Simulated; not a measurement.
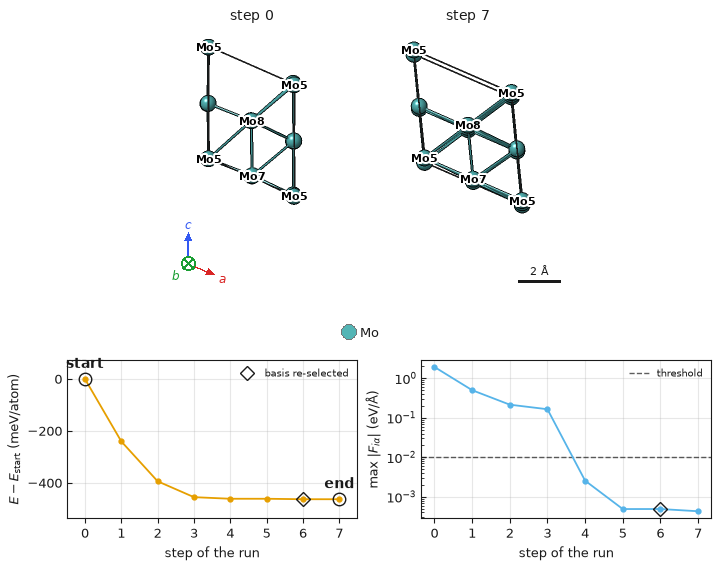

First and last geometry of a relaxation of crystalline Mo (set up in P1), with the history of the run. Style: ball-and-stick. Shown: the cell of the calculation, reduced to other axes, along the b axis. Lengths and directions refer to the drawn axes.

Case: all atoms moved at random, sigma 0.05 Å for each component, cell strained at random, sigma 0.06; relaxed back.

Theory: DFT PBE, scalar-relativistic, plane waves, PAW. Settings: plane-wave cutoff 420 eV; k-point mesh 8 × 8 × 8; occupations gaussian; smearing width 0.15 eV; no spin polarisation; cell and atoms relaxed; force threshold 0.01 eV/Å; at most 80 steps.

### What do the curves and the structures tell?

The run was cut off at its time limit before it had confirmed the relaxation, so the last structure need not be the relaxed one. The largest move relative to the cell is that of a Mo atom, 0.081 Å roughly along [1 1 0]. The drawn cell changes as follows: a 4.905 → 5.474 Å (+11.6 %), b 5.364 → 5.474 Å (+2.0 %), c 5.547 → 5.474 Å (−1.3 %), α 104.4° → 109.5°, β 105.0° → 109.5°, γ 113.4° → 109.5°; the volume changes by +6.2 %. Among the contacts that change: Mo–Mo 2.727 → 3.160 Å, Mo–Mo 2.813 → 3.160 Å, Mo–Mo 2.406 → 2.737 Å, Mo–Mo 2.835 → 3.160 Å. The space group (tolerance 0.01 Å) goes from P1 (No. 1) to Im-3m (No. 229). The energy falls by 463 meV per atom in 6 accepted moves (7 points after the start). Largest force component: 1.9 eV/Å at the start, 0.00043 eV/Å at the end. The pressure goes from 26.84 to 0.00 GPa. The SCF was repeated once at an unchanged geometry on a basis and grid sized afresh for the cell, which shifted the energy by 1.8 meV per atom at most. Cost: 14 min on 2 threads of AMD EPYC 7R43 64-Core Processor (Zen 3), with other jobs on the host, peak memory 1.7 GiB.
